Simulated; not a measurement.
System: Si.

The calculation's input:

```
crystal:
  lattice:
    - [-2.3056525, 2.38314, 1.2732375]
    - [2.2674025, -2.42139, 1.2767625]
    - [2.2345975, 2.35386, -1.3442925]
  atoms:
    - { symbol: Si, position: [0.807, 0.557, 0.25] }
    - { symbol: Si, position: [0.193, 0.443, 0.75] }
kpoints:
  mp_grid: { grid: [16, 16, 16] }
scf:
  occupations: { method: fermi_dirac, width: 0.05 }
hamiltonian:
  xc: lda
  pseudopotentials: { kind: paw }
output:
  forces: true
  stress: true
  eigenvalues: true
  efg: { contact_densities: true }
  write_density: true
  write_potential: true
  elf: true
  volumetric_format: npy
```

Run with:

```sh
dft run input.yaml --threads 1 --pin off --max-ram 3072MiB --backend cpu --events-out ev --progress --plain --runs-dir out
```

Below, planes, directions and counts refer to the conventional cell (a = 2.55 Å, b = 3.41 Å, c = 3.55 Å, α = 80.55°, β = 69.02°, γ = 70.52°).

Space group P-1; changed on purpose from its base cell (equal xy, yz and zx shear strains of -3 %, PAW files); computed pressure about 11 GPa in this cell.

The calculation used an electronic-structure code, DFT, LDA, PAW with the program's default frozen-core files, scalar-relativistic.

**What will maps of the valence pseudo-density and electron localisation function show?**

Si–Si (2.55 Å): ρ is about 0.36 e/Å³ halfway; the ELF peaks at about 0.75 between the atoms.

**Does the calculation give a band gap?**

It has no gap at the Fermi level in this calculation.

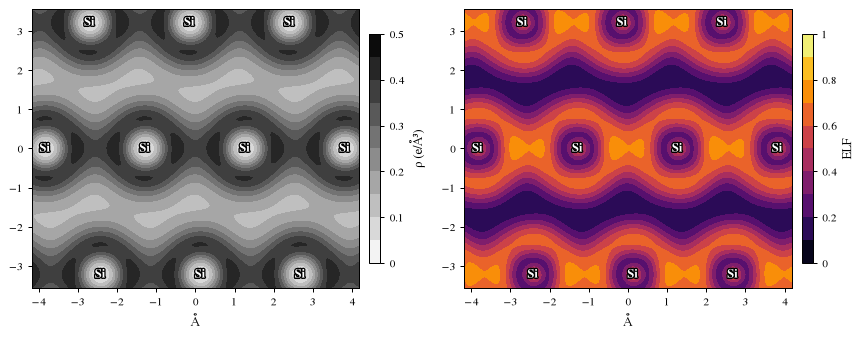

Computed valence pseudo-density and electron localisation function on the (001) plane of the conventional cell, in this order. 

The density is the valence pseudo-density of a PAW calculation; it isn't the true density close to the nuclei.

Timing: the run behind this (2 atoms in its input) took 38 s of wall time on one thread of Arm Neoverse V1, with a peak memory of 0.74 GiB. The host was shared, and the program was a development build.
